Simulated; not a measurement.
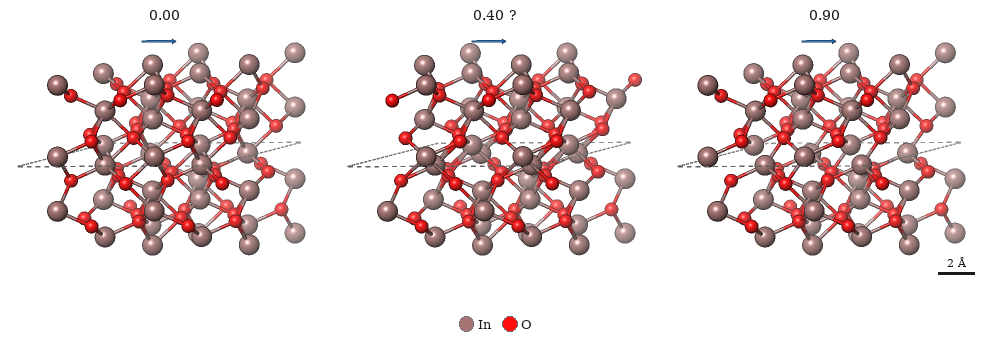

Energy scan for solid In2O3 (R-3c), in which the crystal above a cut along the (0 0 1) plane of the conventional cell (between a plane of In below and one of In above, 0.70 Å apart) is slid rigidly by fractions of an in-plane lattice vector 5.46 Å long (a generalised stacking fault). One cut stands in each cell, which starts 9.6 Å high; nothing is relaxed, and the dashed outline marks the cut, the arrow on top the direction of slip. Style: ball-and-stick. Shown: the layers on both sides of the cut, from the side, nearly along the cut plane.

The calculation used DFT LDA, scalar-relativistic, plane waves, PAW. Set-up: plane-wave cutoff 420 eV; k-point mesh 6 × 6 × 3; occupations gaussian; smearing width 0.05 eV; no spin polarisation. Energies (free energies at the smearing named) are counted from the relaxed crystal.

```json
{"slip (fraction of the lattice vector)": "0.00", "γ (mJ/m²)": "0"}
{"slip (fraction of the lattice vector)": "0.10", "γ (mJ/m²)": "697"}
{"slip (fraction of the lattice vector)": "0.20", "γ (mJ/m²)": "2281"}
{"slip (fraction of the lattice vector)": "0.30", "γ (mJ/m²)": "4956"}
{"slip (fraction of the lattice vector)": "0.40", "γ (mJ/m²)": "?"}
{"slip (fraction of the lattice vector)": "0.50", "γ (mJ/m²)": "11853"}
{"slip (fraction of the lattice vector)": "0.60", "γ (mJ/m²)": "11856"}
{"slip (fraction of the lattice vector)": "0.70", "γ (mJ/m²)": "10396"}
{"slip (fraction of the lattice vector)": "0.80", "γ (mJ/m²)": "5517"}
{"slip (fraction of the lattice vector)": "0.90", "γ (mJ/m²)": "1170"}
```

### Estimate the missing energy from the other rows, and compare with the calculation.

A straight line between the two neighbours gives 8405 mJ/m². A cubic through the four nearest rows (0.20, 0.30, 0.50, 0.60) gives, with Lagrange weights, (−0.1667)(2281) + (0.6667)(4956) + (0.6667)(11853) + (−0.1667)(11856) = 8850 mJ/m². The calculation gives 9034 mJ/m², so the cubic is 184 mJ/m² too low and the straight line 629 mJ/m² too low, as the curve bends downwards here.

The whole profile:

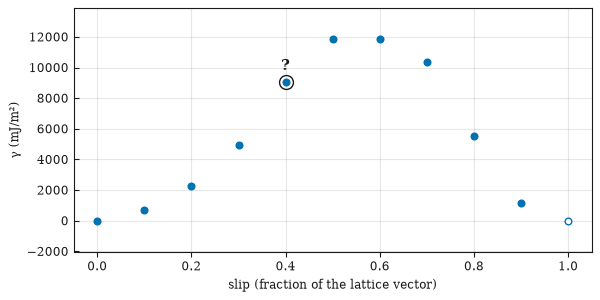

Time and hardware: 10 of the runs behind this (LDA single point; inputs of 20 atoms) needed 40 s to 2 min of wall time each (median 96 s), on 2 threads of Intel Xeon at 2.5 GHz (Skylake/Cascade Lake). Launch command: `dft run input.yaml --threads 2 --pin off --max-ram 5120MiB --backend cpu --events-out ev --progress --plain --runs-dir out`. The hosts were shared, and the program was a development build.
